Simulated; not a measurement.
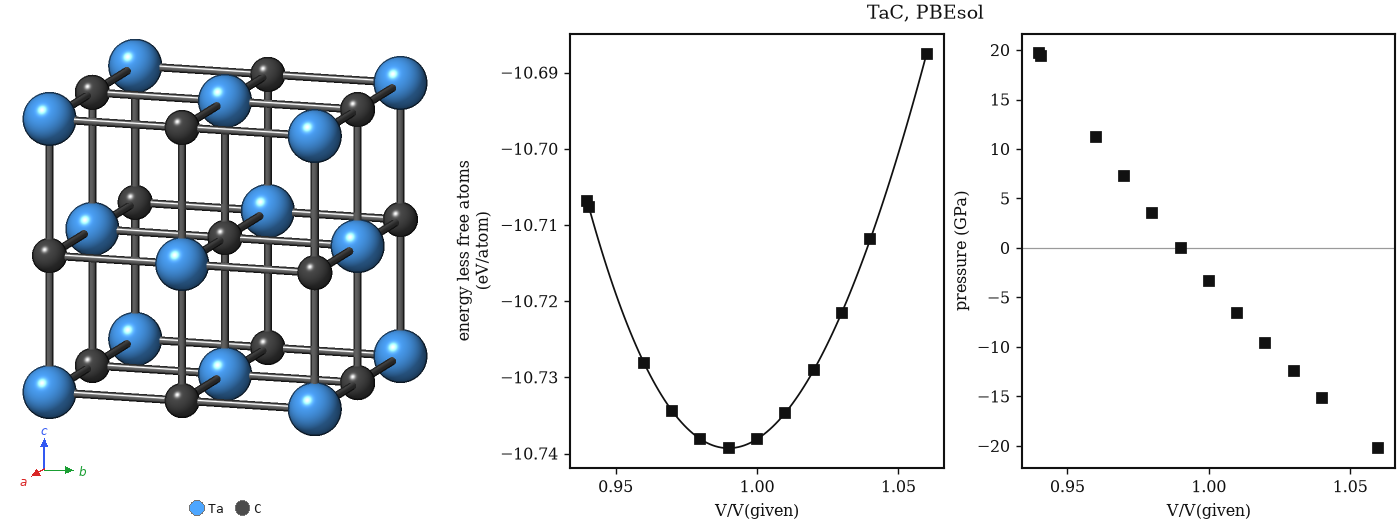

The figure shows the energy less free atoms and pressure against V/V(given) for TaC, space group Fm-3m (No. 225). The conventional cell is drawn beside the plot.

Starting cell:
```
Ta C
1.0
     0.00000    2.22700    2.22700
     2.22700    0.00000    2.22700
     2.22700    2.22700    0.00000
Ta C
1 1
Cartesian
  0.0000 0.0000 0.0000
  2.2270 2.2270 2.2270
```

Method: periodic Kohn-Sham DFT of a crystal at fixed atoms, scaled to the stated factor times the given cell; pressure positive in compression, energy less spherical unpolarised free atoms. Level: PBEsol.

- method: all-electron LAPW
- relativity: scalar
- k mesh: 13×13×13
- occupations: Fermi–Dirac
- smearing width: 0.08 eV
- basis error target: 0.25 (meV/atom)
- nucleus: Gaussian

V(given) is 11.04 Å³/atom.

> How stiff is the solid, and where is its volume at rest?

A third-order Birch–Murnaghan fit gives V0 = 10.93 Å³/atom, B0 = 341 GPa and B′ = 4.2.

> Read off the course of the pressure.

It falls from 19.7 GPa at V/V(given) 0.9400 to −20.2 GPa at 1.0600, and changes sign near 0.990.

Keep in mind: no spin-orbit coupling on heavy atoms.

Timing: 12 timed runs behind this (inputs of 2 atoms) took 19 to 28 s of wall time each (median 22 s), on one thread of Intel Xeon Platinum 8488C (Sapphire Rapids). Launch command: `dft run input.yaml --threads 1 --pin off --max-ram 3072MiB --backend cpu --events-out ev --progress --plain --runs-dir out`. The hosts were shared, and the program was a development build.
